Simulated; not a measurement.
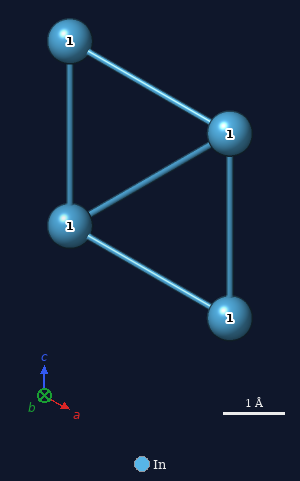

Energy scan for solid In (Im-3m), in which the cell is strained along y alone, with the atoms kept at their fractional coordinates. x, y and z are the Cartesian axes of the input. The picture shows the reference cell. The picture is a ball-and-stick view of the cell of the calculation, seen along the b axis.

Theory: DFT LDA, scalar-relativistic, plane waves, PAW. Settings: plane-wave cutoff 420 eV; k-point mesh 18 × 18 × 18; occupations gaussian; smearing width 0.15 eV; no spin polarisation. Energies (free energies at the smearing named) are counted from the cell as listed in its source, which wasn't relaxed.

```
CELL_PARAMETERS angstrom
-1.88253 1.88253 1.88253
1.88253 -1.88253 1.88253
1.88253 1.88253 -1.88253
ATOMIC_POSITIONS crystal
In 0.00000 0.00000 0.00000
```

Q: Give the energy at each point (the strain: −0.040, −0.030, −0.020, −0.010, 0.000, 0.010, 0.020, 0.030, 0.035, 0.040).

A:
| strain | energy change (meV/atom) |
| --- | --- |
| −0.040 | −14.2 |
| −0.030 | −11.6 |
| −0.020 | −8.5 |
| −0.010 | −4.5 |
| 0.000 | 0.0 |
| 0.010 | 5.1 |
| 0.020 | 10.7 |
| 0.030 | 16.8 |
| 0.035 | 20.0 |
| 0.040 | 23.4 |

Of the computed points the lowest is at the strain −0.04, −14.2 meV/atom. The energy is still falling at the end of the range, so the minimum along this coordinate lies there or beyond. The unrelaxed reference is under a pressure of −2.9 GPa, which tilts the curve. The distortion takes the space group from Im-3m to I4/mmm. At the strain −0.04 the cell of the drawing goes a 3.261 → 3.218 Å, b 3.261 → 3.218 Å, c 3.261 → 3.218 Å, α 109.5° → 108.4°, β 109.5° → 111.7°, γ 109.5° → 108.4°.

As a plot:

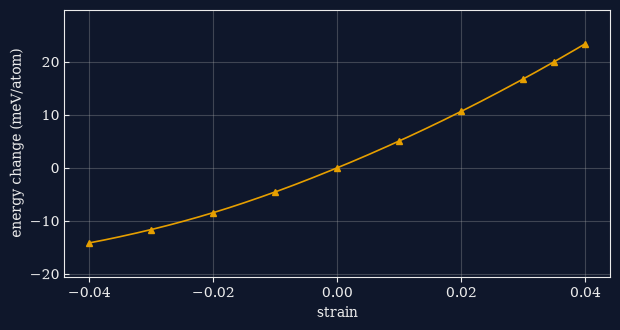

Run times: 10 of the runs behind this (LDA single point) needed 5.3 to 13 s of wall time each (median 12 s), on one thread (processor not recorded). The program was a development build.
